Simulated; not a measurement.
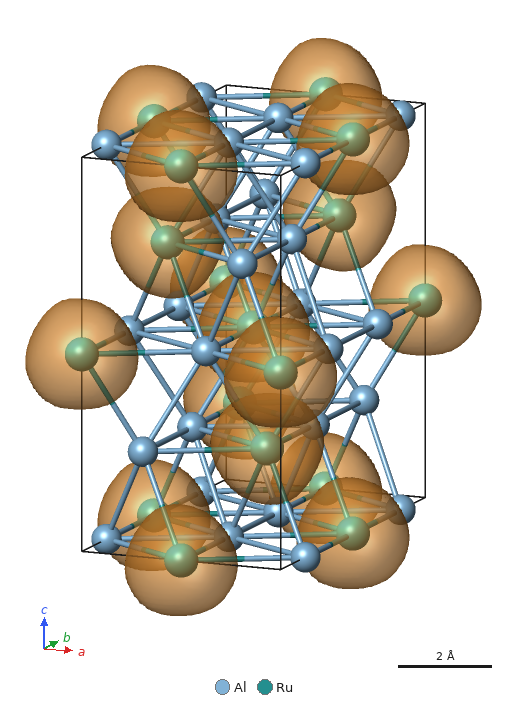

Al₂Ru. Isosurface of the valence pseudo-density at 0.4 e/Å³ (orange), seen slightly off an axis. Sticks mark near contacts.

Space group Fddd; a cell that goes back to a database of computed crystals (as listed there, or changed since), not necessarily the ambient phase; computed without spin polarisation.

Method: DFT PBEsol, scalar-relativistic, plane waves, PAW.

The density is the valence pseudo-density of a PAW calculation; it isn't the true density close to the nuclei.

```yaml
crystal:
  lattice:
    - [4.70114, 0.00000, 0.00000]
    - [0.00000, 7.97530, 0.00000]
    - [0.00000, 0.00000, 8.77016]
  atoms:
    - { symbol: Al, position: [0.25000, 0.07895, 0.25000] }
    - { symbol: Al, position: [0.75000, 0.57895, 0.25000] }
    - { symbol: Al, position: [0.75000, 0.07895, 0.75000] }
    - { symbol: Al, position: [0.25000, 0.57895, 0.75000] }
    - { symbol: Al, position: [0.25000, 0.42105, 0.25000] }
    - { symbol: Al, position: [0.75000, 0.92105, 0.25000] }
    - { symbol: Al, position: [0.75000, 0.42105, 0.75000] }
    - { symbol: Al, position: [0.25000, 0.92105, 0.75000] }
    - { symbol: Al, position: [0.00000, 0.17105, 0.00000] }
    - { symbol: Al, position: [0.50000, 0.67105, 0.00000] }
    - { symbol: Al, position: [0.50000, 0.17105, 0.50000] }
    - { symbol: Al, position: [0.00000, 0.67105, 0.50000] }
    - { symbol: Al, position: [0.50000, 0.32895, 0.00000] }
    - { symbol: Al, position: [0.00000, 0.82895, 0.00000] }
    - { symbol: Al, position: [0.00000, 0.32895, 0.50000] }
    - { symbol: Al, position: [0.50000, 0.82895, 0.50000] }
    - { symbol: Ru, position: [0.75000, 0.25000, 0.25000] }
    - { symbol: Ru, position: [0.25000, 0.75000, 0.25000] }
    - { symbol: Ru, position: [0.25000, 0.25000, 0.75000] }
    - { symbol: Ru, position: [0.75000, 0.75000, 0.75000] }
    - { symbol: Ru, position: [0.50000, 0.00000, 0.00000] }
    - { symbol: Ru, position: [0.00000, 0.50000, 0.00000] }
    - { symbol: Ru, position: [0.00000, 0.00000, 0.50000] }
    - { symbol: Ru, position: [0.50000, 0.50000, 0.50000] }
```

Which contacts does the surface bridge?

At this value the density breaks into separate islands; it holds about 65 % of the electrons treated as valence (semicore included). It bridges none of the near contacts. It is pinched off along the sampled Al–Ru (2.57 Å), Al–Al (2.59 Å), Al–Ru (2.62 Å) and Al–Al (2.67 Å) contacts. On the grid the lowest density along these lines, outside the cores, is 0.29 e/Å³ (Al–Ru, 2.57 Å), 0.24 e/Å³ (Al–Al, 2.59 Å), 0.27 e/Å³ (Al–Ru, 2.62 Å) and 0.23 e/Å³ (Al–Al, 2.67 Å).

A run of the PBEsol cell relaxation behind this (6 atoms in its input) took 29 s of wall time on 2 threads of Intel Xeon 6975P-C (Granite Rapids), with a peak memory of 0.68 GiB. Command: `dft run input.yaml --threads 2 --pin off --max-ram 7168MiB --backend cpu --events-out ev --progress --plain --runs-dir out`. The host was shared with other jobs. The program was a development build.
